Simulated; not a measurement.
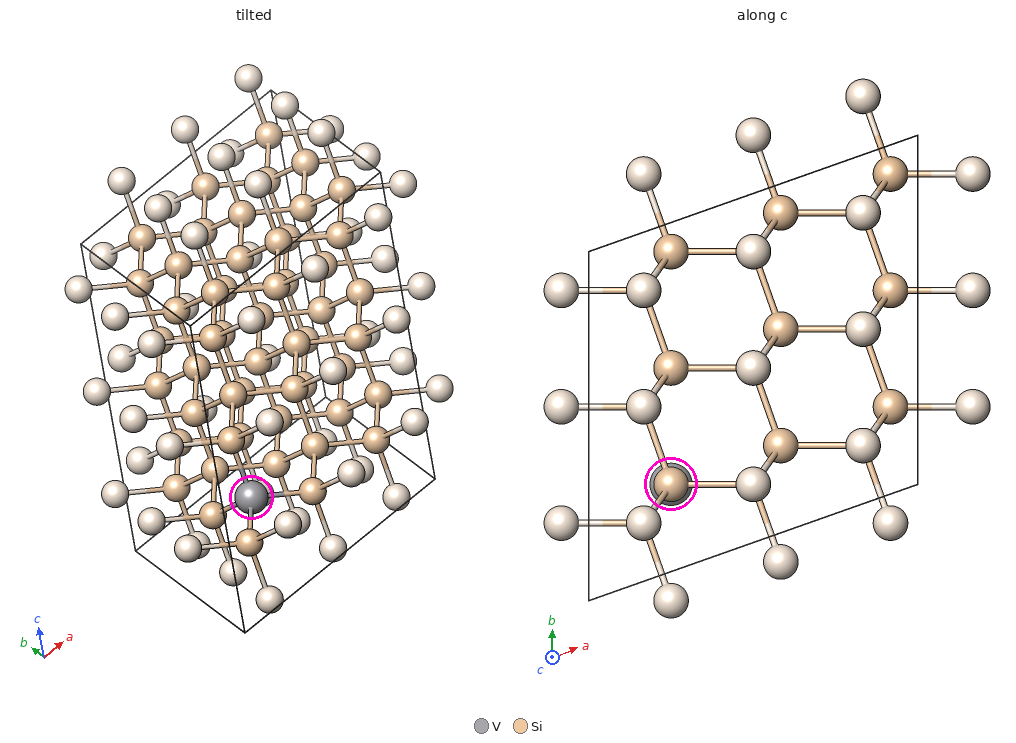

Ball-and-stick representation of a periodic structure, projected slightly off an axis and along the c axis. The frame is the simulation cell; atoms at its boundary are shown with their periodic copies. Atoms of adjacent cells appear where they bond to atoms in the box, in fainter colours.

Bonds shown: Si–Si up to 2.58 Å, Si–V up to 3.43 Å (cut-off distances).

The composition is VSi53.

What extended units do the bonds make?

The bonds build a three-dimensional framework.

What is the environment of the ringed atom?

It is the only vanadium atom in the cell, bonded to four Si in a tetrahedral arrangement.

State the coordination numbers.

The sticks give these coordination numbers: Si 4.

The initial geometry was a structure as deposited in the Crystallography Open Database, repeated into a supercell with a point defect put in. Earlier steps of the study may have refined or changed the cell and positions. An electronic-structure calculation with the program was run on it.

The run behind this (54 atoms in its input) took 87 s of wall time on one thread of Arm Neoverse V1, with a peak memory of 1.7 GiB. The host was shared, so the time is rough. The program was a development build.
